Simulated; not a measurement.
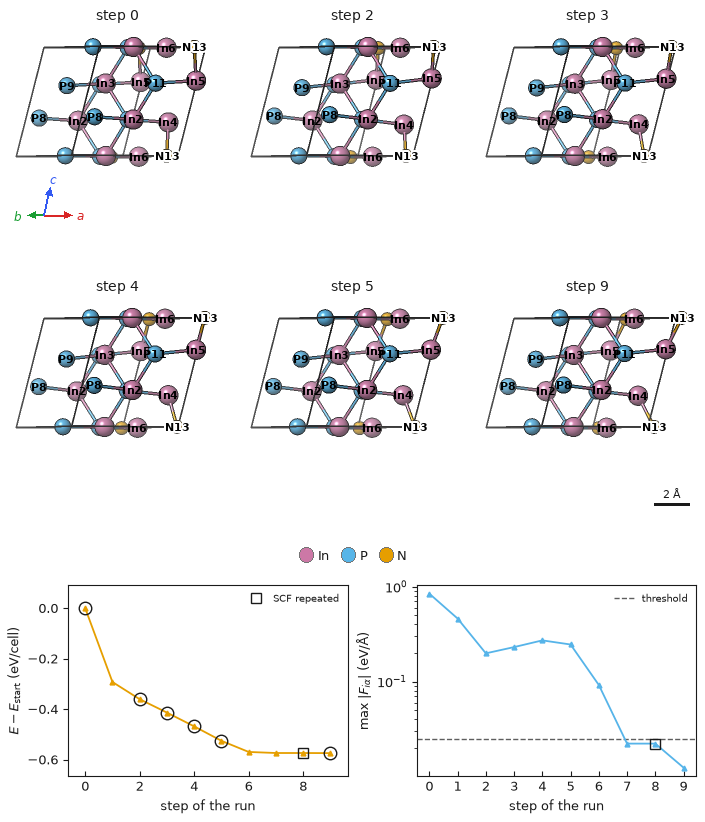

Frames of a relaxation of a defect cell of composition In6P6N (cell charge −1), marked on the history of the run. A ball-and-stick model of the cell of the calculation, seen from a free direction.

Case: N interstitial, charge -1, atoms relaxed at the host's cell.

Computed with DFT PBE, scalar-relativistic, plane waves, PAW. Set-up: plane-wave cutoff 420 eV; k-point mesh 3 × 3 × 3; occupations gaussian; smearing width 0.01 eV; no spin polarisation; atoms relaxed in a fixed cell; force threshold 0.025 eV/Å; at most 45 steps.

Describe the path.

The atom that moves furthest is the N atom (1.13 Å along +a). Largest moves by element: N 1.13 Å, P 0.21 Å, In 0.17 Å. The cell stays as it was. Some distances before and after: In–N 2.358 → 2.164 Å, In–P 2.618 → 2.582 Å, In–P 2.601 → 2.636 Å, In–P 2.590 → 2.613 Å. Among the angles between lasting bonds that change: P–In–N 77.6° → 110.6°, P–In–N 175.9° → 146.6°, P–In–P 118.0° → 129.4°. The energy falls by 0.574 eV per cell of the calculation in 8 accepted moves (9 points after the start). Largest force component: 0.84 eV/Å at the start, 0.012 eV/Å at the end. 1 step only repeated the SCF at the same geometry. From step 0 to 2: the N atom moves most (0.28 Å), energy −0.361 eV per cell of the calculation. From step 2 to 3: the N atom moves most (0.20 Å), energy −52.9 meV per cell of the calculation. From step 3 to 4: the N atom moves most (0.20 Å), energy −54.7 meV per cell of the calculation. From step 4 to 5: the N atom moves most (0.20 Å), energy −57.2 meV per cell of the calculation. From step 5 to 9: the N atom moves most (0.27 Å), energy −48.8 meV per cell of the calculation.

Limits of the set-up: the periodic images lie only 6.9 Å apart, so the values are limited by the cell's size; the cell is charged, on a uniform background, and energies carry no finite-size correction.

Time and hardware: the PBE relaxation behind this (13 atoms in its input) needed 71 s on 4 threads of Arm Neoverse V1, with a peak memory of 0.83 GiB. Command: `dft run input.yaml --threads 4 --pin off --max-ram 10240MiB --backend cpu --events-out ev --progress --plain --runs-dir out`. The machine was shared with other jobs. The program was a development build.
